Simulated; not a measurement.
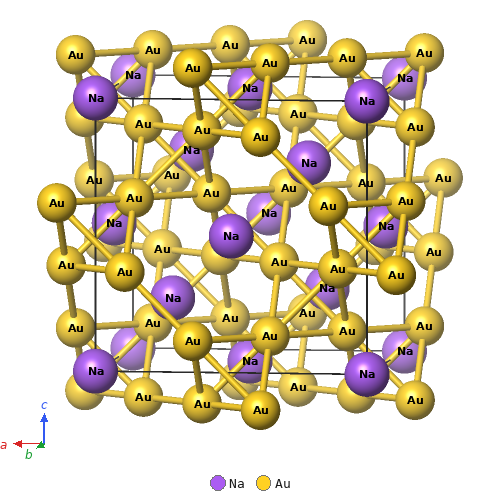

NaAu2 (space group Fd-3m, No. 227): the geometry relaxed with DFT PBE, scalar-relativistic, plane waves, PAW.

Bonds are taken as Au–Au below 3.2 Å; Na is left out of the net, as the electropositive filling of the structure; no other contact counts. Simplification: prune 0- and 1-connected atoms, fold 2-connected ones into links.

> What kind of net remains, and which atoms are its nodes?

A uninodal 6-connected, three-periodic net: Au is a 6-connected node.

> Name the underlying net.

It is the crs net, known from the B net of the cubic Laves phase and of pyrochlore.

> Is the net interpenetrated?

It is a single net, without interpenetration.

> How many nodes does the smallest cycle have?

Three.

> Give the point symbol of each node (shortest cycle at each angle).

Au: 3⁶·6⁶·7³.

The simplified net, drawn on the atoms' positions. Nodes are coloured by element. Short stubs are edges that leave the cut-out.

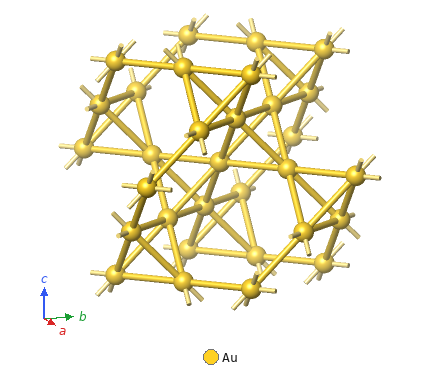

Cost: the PBE cell relaxation behind this (6 atoms in its input) took 43 s of wall time on one thread of Arm Neoverse V2, with a peak memory of 0.46 GiB. The host was shared, so the time is rough. The program was a development build.
